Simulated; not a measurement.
**Single-point calculation, with input and output: MoSi2 (part 1 of 2)**

- system: MoSi2 (slab, 12 atoms in the cell)
- method: DFT PBE, scalar-relativistic, plane waves, PAW, no spin polarisation

The structure derives from an entry of the Crystallography Open Database. It belongs to a series of runs on one base structure; here: (1 0 1) slab cut from the bulk. Figures and captions count atoms from 1; the log counts them from 0 in places.

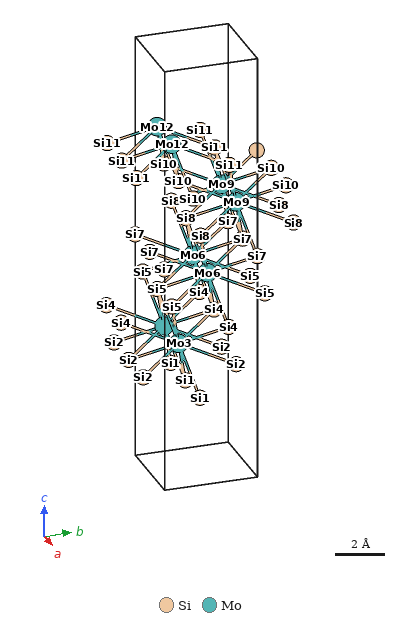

The input geometry (ball-and-stick view of the 2 × 1 repeat of the cell, with the vacuum cut short, seen slightly off an axis; bonded neighbours outside the cell are drawn too; atoms are numbered from 1 in the order of the input). An atom can appear more than once, as a periodic image.

**Summary**

| quantity | value |
| --- | --- |
| outcome | converged |
| electrons treated | 88 |
| free energy | −24910.8631 eV |
| work function, top face | 3.52 eV |
| work function, bottom face | 5.27 eV |
| Fermi energy | 4.788 eV |
| gap on the k-point mesh | none (metallic) |
| work function (upper face) | 3.52 eV |
| largest force (length of the vector) | 1.841 eV/Å |
| hardware | 1 thread of Oxide Virtual Turin-like (Zen 5), 32 GiB of memory available, shared host |
| wall time | 1.7 min |
| peak memory | 0.94 GiB |

**Remarks**

Warnings of the run: the k-point mesh lowers the symmetry that the run can use; the exchange-correlation potential is rough where the density is thin.

**Input file**
```yaml
crystal:
  lattice:
    - [3.2168473656, 0.0, 0.0]
    - [-1.6084236828, 4.252427277, 0.0]
    - [0.0, 0.0, 25.9135778287]
  atoms:
    - { symbol: Si, position: [0.7128411267, 0.4256822533, 0.289423562] }
    - { symbol: Si, position: [0.4302218074, 0.8604436148, 0.3273227982] }
    - { symbol: Mo, position: [0.1430629341, 0.2861258682, 0.3658307884] }
    - { symbol: Si, position: [0.8559040607, 0.7118081215, 0.4043387786] }
    - { symbol: Si, position: [0.5732847415, 0.146569483, 0.4422380147] }
    - { symbol: Mo, position: [0.2861258682, 0.5722517363, 0.4807460049] }
    - { symbol: Si, position: [0.9989669948, 0.9979339897, 0.5192539951] }
    - { symbol: Si, position: [0.7163476756, 0.4326953512, 0.5571532313] }
    - { symbol: Mo, position: [0.4291888023, 0.8583776045, 0.5956612214] }
    - { symbol: Si, position: [0.1420299289, 0.2840598578, 0.6341692116] }
    - { symbol: Si, position: [0.8594106097, 0.7188212193, 0.6720684478] }
    - { symbol: Mo, position: [0.5722517363, 0.1445034727, 0.710576438] }
basis:
  ecutwfc: 420
kpoints:
  mp_grid: { grid: [11, 8, 1] }
hamiltonian:
  xc: pbe
scf:
  occupations: { method: gaussian, width: 0.1 }
output:
  forces: true
  stress: true
  eigenvalues: true
  write_density: true
  write_potential: true
  elf: true
  volumetric_format: npy
efield:
  axis: 3
  dipole_correction: true
  ramp_width: 0.04
```

Launch command:
```bash
dft run input.yaml --threads 1 --pin off --max-ram 2560MiB --backend cpu --events-out ev --progress --plain --runs-dir out
```

**Log**
```
Warning: crystal.symmetry: narrowed to the stabiliser of the k-point mesh — unitary ops 2 → 1; excluded 1 operation that carries a point of the 11×8×1 mesh (shift [0, 0, 0]) off the mesh (the run samples exactly the mesh kpoints.mp_grid names, as under crystal.symmetry.detect: false, and its converged state has the mesh's symmetry, not the crystal's; ε∞, the Born charges and the force constants of a linear response (`dielectric:` by the response, `phonons.method: dfpt`) are averaged over those of the crystal's operations that the state keeps within a tolerance, where `mesh_tensors`, `unaveraged_element` or `gamma_mean_max_change_ev_ang2` stands beside them; a row that `dielectric.field_direction` solves alone is averaged likewise, with nothing beside; a Γ-centred mesh of equal divisions is mapped onto itself by every operation and keeps the whole group, as does a half-shifted one under kpoints.further_shifts: images)
Engine: dft, x86_64-unknown-linux-gnu
Pseudopotentials: kind: paw
Pseudopotential: Si, paw, valence charge 4, recommended cutoff 420 eV (normal), Si.paw
Pseudopotential: Mo, paw, valence charge 14, recommended cutoff 420 eV (normal), Mo.paw
Functional definition: PBE
  parameter kappa = 0.804
  parameter beta = 0.06672455060314922
  exchange = pbe_x(kappa = kappa, mu = beta*pi^2/3)
  correlation = pbe_c(beta = beta)
Crystal: 12 atoms, lattice volume = 354.482 Å³
Basis set: ecut = 420 eV, 6973 PW (Γ), exchange–correlation on 48×64×360 points (8 copies of the dense FFT grid, shifted against one another)
Bands: 56, of which v1, the nominal top of the filled ones, is band 44 counted from 1 (43 counted from 0)
Symmetry: 1 space group operations
k-points: 45 of 88 (time reversal used)
Non-local potential: Si, projectors of the file, l = 0: 2, l = 1: 2, l = 2: 2
Non-local potential: Mo, projectors of the file, l = 0: 3, l = 1: 2, l = 2: 2, l = 3: 1
PAW form: soft (Blöchl's): semilocal exchange-correlation on the pseudo side does not see the compensation charge
PAW one-centre angular grid: Si, 110 points (default); XC on 64 Gauss nodes
PAW one-centre angular grid: Mo, 590 points (default); XC on 64 Gauss nodes
Initial density: superposition of atomic densities (neutral atoms: chi_scale 0, normalization atom), corrected by the library's trained network
Initial wavefunctions: pseudopotential atomic-orbital guess
Functional: x = pbe(κ = 0.804, μ = 0.2195149727645171), c = pbe(β = 0.06672455060314922)
SCF iter   1: F=—  HF=-24910.904485 eV  |F-HF|=—  |Δ(HF+E_count)|=         —  Δρ=6.18e-3  dr2=1.06e0  ethr=1.77e-3  p=0.086 e·Å  D=4.40e-2 V/Å  ΔV_dip=-1.14 eV  dr2_dipole=7.24e-1  V_vac-E_F(+/−)=3.87/5.01 eV  ⟨swp⟩=10.3  Hψ=14654  notcnv=0
efield: sawtooth ramp at fractional position 0.9800 (placed from the atoms, in the widest stretch of the axis that holds none; the zero of the levels goes with the place), width 0.0400; the density the first Hamiltonian is built on has a dipole p = 0.086 e·Å; the dipole correction subtracts the counter field D = 4.40e-2 V/Å, which shifts the + side's vacuum level by -1.14 eV against the − side's; the planar-averaged density in the ramp window peaks in size at 2.8e-5 e/Å³
preconditioner: auto → LDOS  [metal: Δε(μ)=0.014 eV  Ē_g=6.305 eV  σ=0.100 eV  W_gap=0.08  n_scr=62 (ndim 8)  ℏωp=14.8 eV  f_vac=0.449  D(μ)=7.11/eV (n_scr^D=32)  β→1.0]
SCF iter   2: F=—  HF=-24910.875432 eV  |F-HF|=—  |Δ(HF+E_count)|=   2.91e-2  Δρ=3.06e-3  dr2=1.02e-1  ethr=1.20e-3  p=0.123 e·Å  D=6.29e-2 V/Å  ΔV_dip=-1.63 eV  dr2_dipole=3.00e-3  V_vac-E_F(+/−)=3.60/5.23 eV  ⟨swp⟩=2.0  Hψ=3248  notcnv=0  defer=147
SCF iter   3: F=—  HF=-24910.864633 eV  |F-HF|=—  |Δ(HF+E_count)|=   1.08e-2  Δρ=9.67e-4  dr2=1.07e-2  ethr=1.16e-4  p=0.123 e·Å  D=6.30e-2 V/Å  ΔV_dip=-1.63 eV  dr2_dipole=1.19e-3  V_vac-E_F(+/−)=3.62/5.25 eV  ⟨swp⟩=2.0  Hψ=3765  notcnv=0  defer=151
SCF iter   4: F=—  HF=-24910.863208 eV  |F-HF|=—  |Δ(HF+E_count)|=   1.42e-3  Δρ=3.12e-4  dr2=1.06e-3  ethr=1.22e-5  p=0.127 e·Å  D=6.50e-2 V/Å  ΔV_dip=-1.68 eV  dr2_dipole=1.93e-4  V_vac-E_F(+/−)=3.58/5.26 eV  ⟨swp⟩=3.1  Hψ=4644  notcnv=0  defer=151
SCF iter   5: F=—  HF=-24910.863139 eV  |F-HF|=—  |Δ(HF+E_count)|=   6.84e-5  Δρ=1.40e-4  dr2=2.75e-4  ethr=1.20e-6  p=0.130 e·Å  D=6.63e-2 V/Å  ΔV_dip=-1.72 eV  dr2_dipole=1.32e-5  V_vac-E_F(+/−)=3.55/5.27 eV  ⟨swp⟩=2.2  Hψ=3605  notcnv=0  defer=151
SCF iter   6: F=—  HF=-24910.863121 eV  |F-HF|=—  |Δ(HF+E_count)|=   1.85e-5  Δρ=5.43e-5  dr2=4.80e-5  ethr=3.13e-7  p=0.132 e·Å  D=6.73e-2 V/Å  ΔV_dip=-1.74 eV  dr2_dipole=3.24e-6  V_vac-E_F(+/−)=3.53/5.27 eV  ⟨swp⟩=2.0  Hψ=3292  notcnv=0  defer=151
SCF iter   7: F=—  HF=-24910.863126 eV  |F-HF|=—  |Δ(HF+E_count)|=   4.90e-6  Δρ=2.45e-5  dr2=7.09e-6  ethr=5.45e-8  p=0.133 e·Å  D=6.77e-2 V/Å  ΔV_dip=-1.75 eV  dr2_dipole=5.45e-8  V_vac-E_F(+/−)=3.52/5.28 eV  ⟨swp⟩=2.5  Hψ=4279  notcnv=0  defer=81
SCF iter   8: F=—  HF=-24910.863126 eV  |F-HF|=—  |Δ(HF+E_count)|=   4.90e-8  Δρ=1.10e-5  dr2=1.75e-6  ethr=8.05e-9  p=0.133 e·Å  D=6.79e-2 V/Å  ΔV_dip=-1.76 eV  dr2_dipole=2.10e-7  V_vac-E_F(+/−)=3.52/5.28 eV  ⟨swp⟩=2.5  Hψ=3952  notcnv=0  defer=81
SCF iter   9: F=—  HF=-24910.863126 eV  |F-HF|=—  |Δ(HF+E_count)|=   2.70e-7  Δρ=4.47e-6  dr2=2.72e-7  ethr=1.99e-9  p=0.133 e·Å  D=6.79e-2 V/Å  ΔV_dip=-1.76 eV  dr2_dipole=4.35e-8  V_vac-E_F(+/−)=3.52/5.28 eV  ⟨swp⟩=2.2  Hψ=3483  notcnv=0  defer=81
SCF iter  10: F=-24910.863126 eV  HF=-24910.863126 eV  |F-HF|=3.65e-8  |Δ(HF+E_count)|=   7.03e-8  Δρ=1.81e-6  dr2=5.84e-8  ethr=1.14e-10  p=0.133 e·Å  D=6.80e-2 V/Å  ΔV_dip=-1.76 eV  dr2_dipole=1.71e-8  V_vac-E_F(+/−)=3.51/5.28 eV  ⟨swp⟩=24.3  Hψ=23993  notcnv=0
SCF 1 converged in 10 iterations: F = -24910.863126 eV  dr2 = 5.84e-8
  greatest PAW one-centre occupation: 0.998 electrons in one spin orbital (limit 2), on the Mo atom at site 2 (counted from 0), in its partial waves of l = 0
```

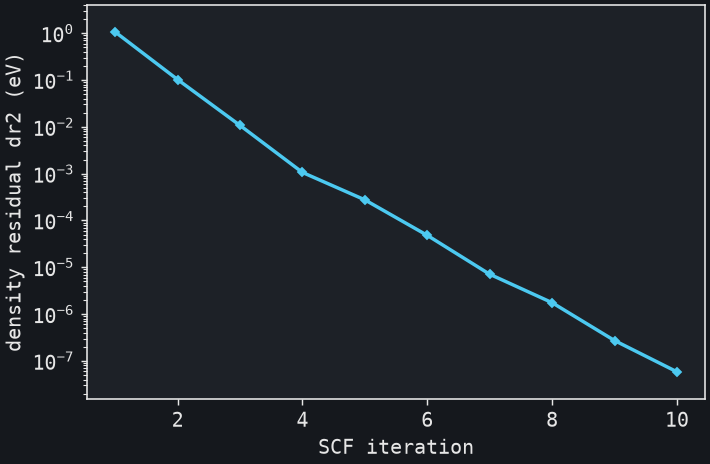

Convergence of the self-consistent field: density residual dr2 against the SCF iteration. The residual falls at every step.

```
WARN: The output density's exchange-correlation potential varies sharply where the density is thin. Do not read a vacuum level from v_tot or v_xc, or from such a field of the output density. On a cell that repeats whose density bears no net charge and no dipole along the vacuum's axis use v_es (v_loc + v_h of the components); under efield.dipole_correction with no amplitude use v_es + v_field, which holds any external_charges[].barrier, or the levels of the report's work_function block, which leave it out; under a non-zero efield.amplitude the vacuum is tilted and has no level; on a cell that repeats and bears such a dipole with no correction it is tilted too, and efield.dipole_correction with no amplitude gives each side of its ramp a level where efield: is served; in a cell that repeats whose density bears a net charge (total_charge, or a fill off its count) it is curved and has none; of a slab under crystal.periodic whose density bears no net charge use v_es, which has a level on each side, short of where the two are joined; of another it falls or rises all the way out and has none; of a slab beside external_charges read slab_vacuum_level instead, which it has where they leave it neutral. The grid or the basis barely resolves most such structure, and the values can differ between equally converged runs; as a rule a tighter scf.convergence.dr2_threshold does not remove it. Where the density itself ripples (under the LDA too) a higher basis.ecutwfc lessens it. The files hold the spikes' plane waves up to the density's cutoff. Files: v_tot_of_output_density and the like, and their columns of v_z.tsv (output.write_potential); v_xc_of_output_density and the like, and their columns of v_comp_z.tsv (output.write_potential_components). Measured: with its Gaussian average of σ = 0.25 Å subtracted twice, the exchange-correlation potential is over 0.1 eV at 142 of the grid points where the equally averaged density (valence and model cores) is under 1e-3 e/Å³, and 0.267 eV at the most among them, at an averaged density of 3.6e-8 e/Å³. The input density's (outcome.potential() and, of a run that writes arrays, v_tot and v_xc) is over 0.1 eV, so measured, at 20 points of its own thin density, 0.125 eV at the most. See output.write_potential in the manual, Limitations
SCF converged after 10 iterations
Free energy (F): -24910.863126 eV
Harris-Foulkes:  -24910.863126 eV  (|F-HF|=3.65e-8)
Internal energy: -24910.825064 eV  (E = F + TS)
E sigma→0 (E₀):  -24910.844095 eV
Entropy (-TS):   -0.038062 eV (-3.172 meV/atom)
Fermi energy:    4.787672 eV
Dipole field:    D = 0.067839 V/Å  (p = 0.132895 e·Å, saw-weighted, corrected)
Work function:   Φ+ = 3.5163 eV   Φ− = 5.2743 eV
Levels:          The Fermi level and band energies are counted from a zero that moves with the ramp; work functions are not
--- Per-component energies (eV) ---
  E_band       = -1129.721200
  E_kinetic    = 2105.109878
  E_local      = -69116.272143  (includes V_loc(G=0)·N_el)
  E_nonlocal   = 774.068958
  E_hartree    = 33502.888926
  E_xc         = -1183.187636
  E_vxc        = -1300.561854  (∫ρ·V_xc dr)
  E_paw        = -16906.341255  (= ΣΔE_a)
  E_vpaw       = -595.136565  (= ΣTr[D̂ρ^β])
  E_aug_tail   = 0.000181  (compensation charges beyond the density's cutoff)
  E_efield     = 0.004508  (sawtooth field / dipole correction)
  E_vefield    = -2.668809  (∫n·V_field dr)
  E_ewald      = 25912.903518
  E_smearing   = -0.038062  (= −TS)
  E_closure    = -0.000000  (closes the sum)
  Σ components = -24910.863126   (vs F -24910.863126, Δ=0.00e0)
```
